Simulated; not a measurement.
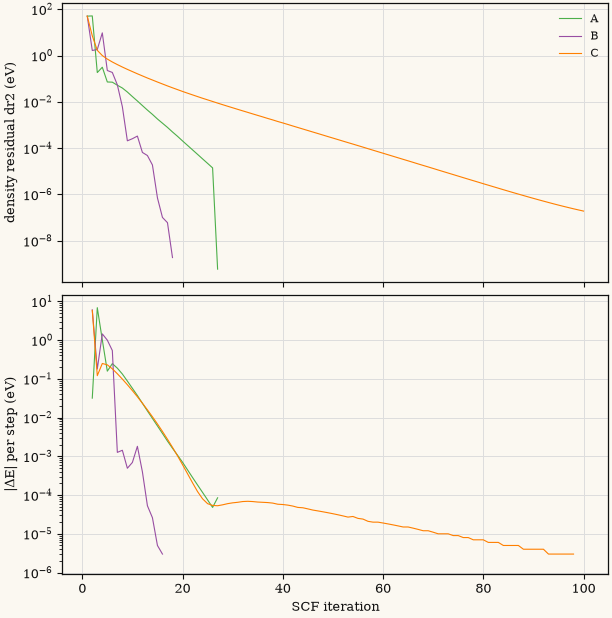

Several SCF runs on one cell, each with SCF settings of its own.
NiO2 (C2/m, 3 atoms in the cell); the program, DFT, PBE+U, PAW, plane waves, scalar-relativistic; cutoff 420 eV, 10×10×5 k-mesh, Gaussian smearing of 0.05 eV, collinear spins, U = 6.2 eV on Ni d.

> Which curve belongs to which setting?
1. Anderson, beta 0.5, backtracking line search
2. linear mixing, beta 0.2, Kerker
3. default SCF settings

A is 1 (Anderson, beta 0.5, backtracking line search): it converged in 27 iterations.
B is 3 (default SCF settings): it converged in 18 iterations.
C is 2 (linear mixing, beta 0.2, Kerker): it stopped unconverged after 100 (slow but unfinished convergence).

Timing: 3 timed runs behind this (inputs of 3 atoms; 1 unconverged or failed) lasted 10 to 23 s of wall time each, on 2 threads of Arm Neoverse V2. The hosts were shared, so the times are rough. The program was a development build.
